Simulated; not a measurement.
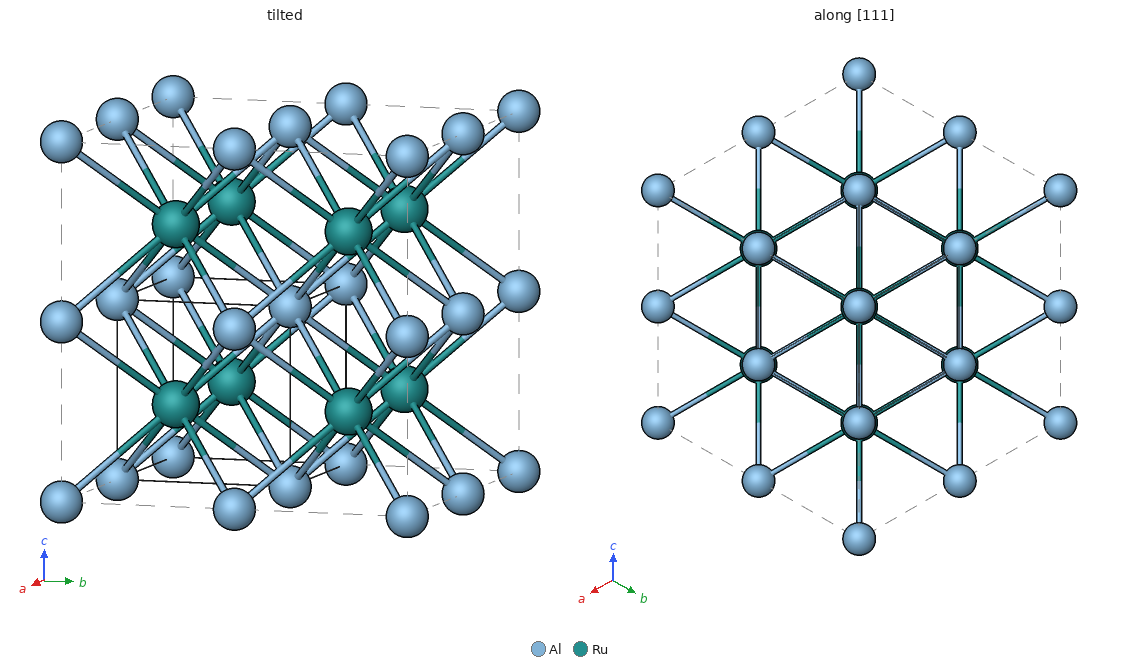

A ball-and-stick rendering, viewed slightly off an axis and along [111]. The solid frame is a single conventional unit cell within a 2×2×2 block. Cell: a = 2.959 Å, b = 2.959 Å, c = 2.959 Å, α = 90.00°, β = 90.00°, γ = 90.00°.

Its composition is AlRu. The symmetry is that of Pm-3m (No. 221), on a primitive cubic lattice. This arrangement goes by the name caesium chloride (CsCl, B2) type. In the cell are 1 Al, 1 Ru, which makes 1 formula unit. Al bonds to eight Ru in a cubic arrangement at about 2.6 Å. About every Ru there are eight Al in a cubic arrangement at about 2.6 Å. Not all metal-metal contacts are counted. The bonds build a three-dimensional framework.

The initial geometry was a structure as deposited in the Crystallography Open Database. The cell was then strained or its atoms displaced on purpose. An electronic-structure calculation with the program was run on it.

At this level of theory the cell isn't at rest (compressed, at 10 GPa), so its distances can differ from those at equilibrium, the more so the softer the solid.

Cost: the PBE single point behind this (2 atoms in its input) took 8.5 s (wall time) on 2 threads of Intel Xeon at 2.5 GHz (Skylake/Cascade Lake), with a peak memory of 0.4 GiB. The host was shared, so the time is rough. The program was a development build.
